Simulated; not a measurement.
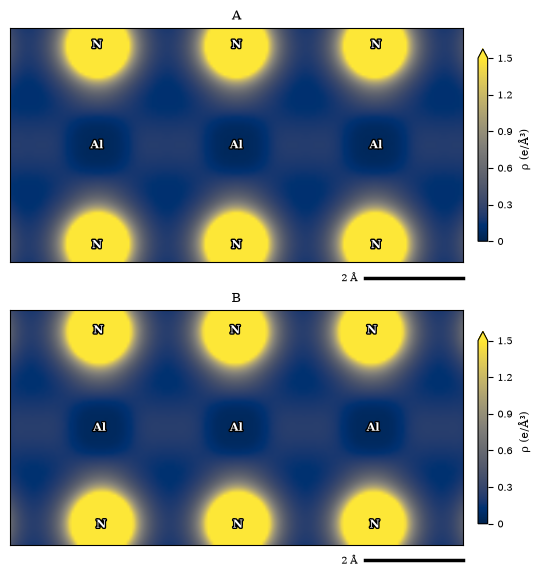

AlN. The valence electron density of two cells that differ in size and shape, on the (011̄) plane of each (indices in the axes of the calculation cell), at one length scale and on one colour scale; one has 7.7 and the other 8.2 Å³ an atom.

Level of theory: DFT, LDA, PAW with the program's default frozen-core files, scalar-relativistic.

Core electrons are frozen (PAW), and the valence fields are smoothed inside the atomic spheres.

**Which is the denser cell? Describe the effect of the change.**

Panel B is the smaller cell, by 6 % in volume. From the larger cell to the smaller, one Al–N contact goes from 2.04 to 1.98 Å, and the density at its midpoint from 0.51 to 0.57 e/Å³; the pressure goes from −4.3 to 12 GPa; the Kohn–Sham gap goes from 4.3 eV to 4.8 eV.

Cost: two timed runs behind this (inputs of 2 atoms) took 1.2 s of wall time each, on one thread of Intel Xeon 6975P-C (Granite Rapids). The hosts were shared, so the times are rough. The program was a development build.
